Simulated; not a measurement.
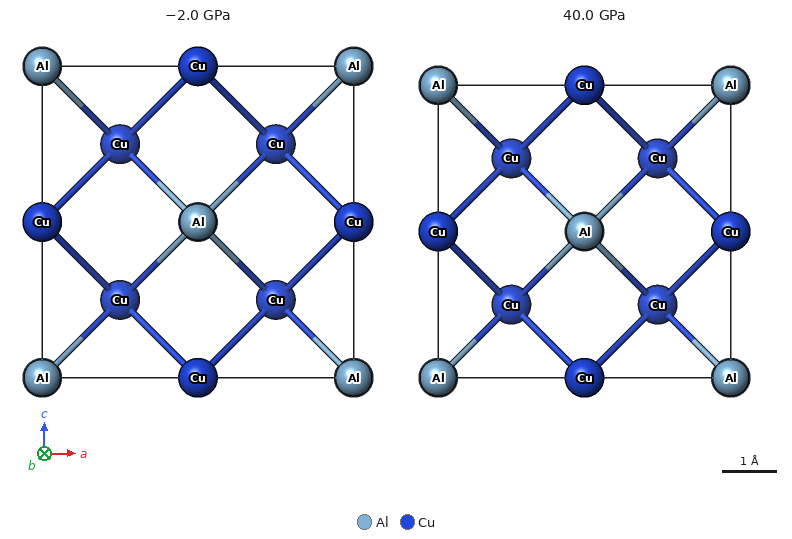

Solid AlCu$_{3}$ (set up in Fm-3m), relaxed (cell and atoms) at several target pressures. The picture shows the first and the last member. A ball-and-stick model of the conventional cell (4 times the calculation's cell), seen along the b axis. Lengths and directions refer to the drawn axes.

Computed with an electronic-structure code: DFT PBEsol, scalar-relativistic, plane waves, PAW. Settings: plane-wave cutoff 420 eV; k-point mesh 12 × 12 × 12 at −2.0 to 20.0, 14 × 14 × 14 at 40.0 GPa; occupations gaussian; smearing width 0.1 eV; no spin polarisation; cell and atoms relaxed; force threshold 0.008 eV/Å.

```
pressure (GPa)  volume (Å³/atom)  a (Å)
          −2.0            12.151  5.793
           0.0            11.987  5.767
           2.0            11.835  5.742
           5.0            11.622  5.708
          10.0            11.317  5.657
          20.0                 ?      ?
          40.0            10.063  5.440
```

**One row is withheld. What does the calculation give there?**

Murnaghan's form V = V₀(1 + B′P/B₀)^(−1/B′), with V₀ = 11.987 Å³ from the row at zero pressure, fits the other rows with B₀ = 152 GPa and B′ = 4.37 (largest miss 0.004 Å³). At 20.0 GPa it gives 11.987 × (1 + 4.37 × 20.0/152)^(−1/4.37) = 10.804 Å³ per atom. The calculation gives 10.809 Å³/atom (a = 5.572 Å). The estimate is 0.005 Å³/atom too low. From the first member to the last: Al–Cu 2.509 → 2.356 Å, Cu–Cu 2.509 → 2.356 Å.

The whole series:

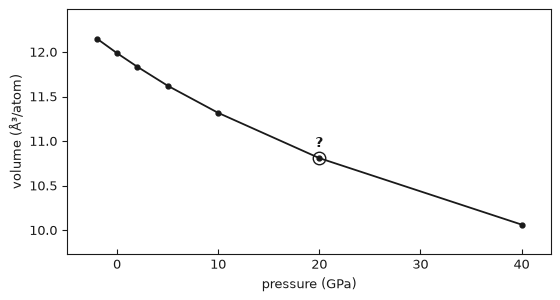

Whether another phase lies lower wasn't checked.

Time and hardware: 7 of the runs behind this (inputs of 4 atoms) needed 14 to 35 s of wall time each (median 19 s), on one thread of AMD EPYC 7R43 (Zen 3) or Intel Xeon Platinum 8375C (Ice Lake). Among them: PBEsol cell relaxation, 35 s. Launch command of the longest: `dft run input.yaml --threads 1 --pin off --max-ram 3072MiB --backend cpu --events-out ev --progress --plain --runs-dir out`. The hosts were shared with other jobs. The program was a development build.
